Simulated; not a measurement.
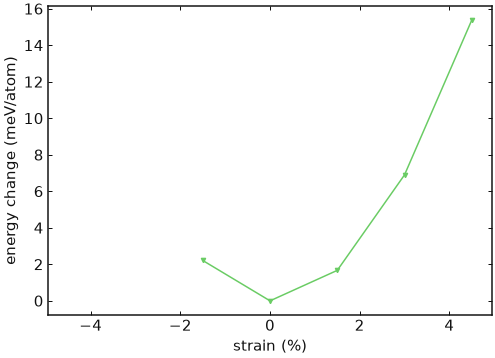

The picture above shows the energy change against strain for RbCl, space group Pm-3m (No. 221).

The given structure:
```yaml
crystal:
  lattice:
    - [3.99848, 0.00000, 0.00000]
    - [0.00000, 3.99848, 0.00000]
    - [0.00000, 0.00000, 3.99848]
  atoms:
    - { symbol: Rb, position: [0.00000, 0.00000, 0.00000] }
    - { symbol: Cl, position: [0.50000, 0.50000, 0.50000] }
```

Computed with an electronic-structure code: energy, stress and cell of a relaxed crystal along a series of strains, atoms and what the cell freedom names relaxed within the symmetry; plane waves with PAW datasets, Γ-centred k mesh; energies extrapolated to zero smearing. Level: PBE, no spin polarisation.

wave cutoff 420 eV; k mesh 6×6×6; occupations Gaussian; smearing width 0.02 eV; strain kind biaxial in the ab plane; cell freedom length and tilt of c free.

The points at strain −4.5 % and −3.0 % are left out of the plot. What values does the calculation give there?

```tsv
strain (%)	energy change (meV/atom)
-4.5	19.71
-3.0	8.67
```

Wall-clock times with 2 atoms in the input: PBE single point, 1 s; PBE cell relaxation (6 runs), 6.7 to 8.6 s each. They ran on one thread (processor not recorded). The times give a sense of scale, and aren't a controlled comparison. The program was a development build.
